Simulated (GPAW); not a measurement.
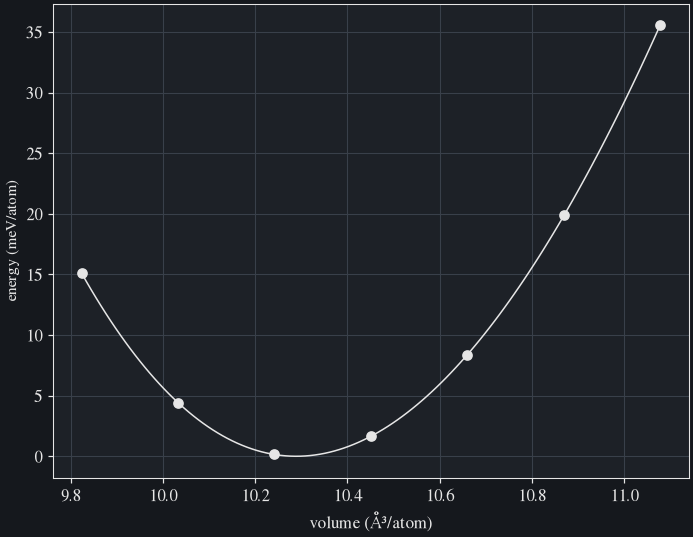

The plot gives the computed energy against volume for AlN, space group P6_3mc (No. 186).

The given structure:
```
CELL_PARAMETERS angstrom
3.11300 0.00000 0.00000
-1.55650 2.69594 0.00000
0.00000 0.00000 4.98100
ATOMIC_POSITIONS crystal
Al 0.66667 0.33333 0.50000
Al 0.33333 0.66667 0.00000
N 0.66667 0.33333 0.88000
N 0.33333 0.66667 0.38000
```

Method: PAW DFT in plane waves, on a grid or in atomic orbitals, no spin polarisation; energies at scaled volumes of the given cell, shape and fractions fixed, counted from the fit's minimum, third-order Birch-Murnaghan fit (GPAW 26.7.0). Level: LDA.

k mesh 7×7×4; occupations Fermi–Dirac; smearing width 0.05 eV; potentials PAW data sets made by gpaw setup for the functional; wave cutoff 800 eV; program settings basis pw.

From this curve and the settings, what does the calculation give for the pressure at the same points?

The pressure falls from 10.04 GPa at volume 9.82 Å³/atom to −14.25 GPa at 11.08 Å³/atom, and changes sign near 10.25 Å³/atom.

```csv
volume (Å³/atom),pressure (GPa)
9.82,10.04
10.03,4.91
10.24,0.26
10.45,-3.93
10.66,-7.72
10.87,-11.16
11.08,-14.25
```

Caveats: the atomic fractions, and in a volume scan the shape, are frozen while scaling, which makes layered, chain and framework solids too stiff.

The LDA equation of state behind this (4 atoms in its input) took 91 s on one thread of Intel Xeon Platinum 8581C (Emerald Rapids). The host was shared with other jobs.
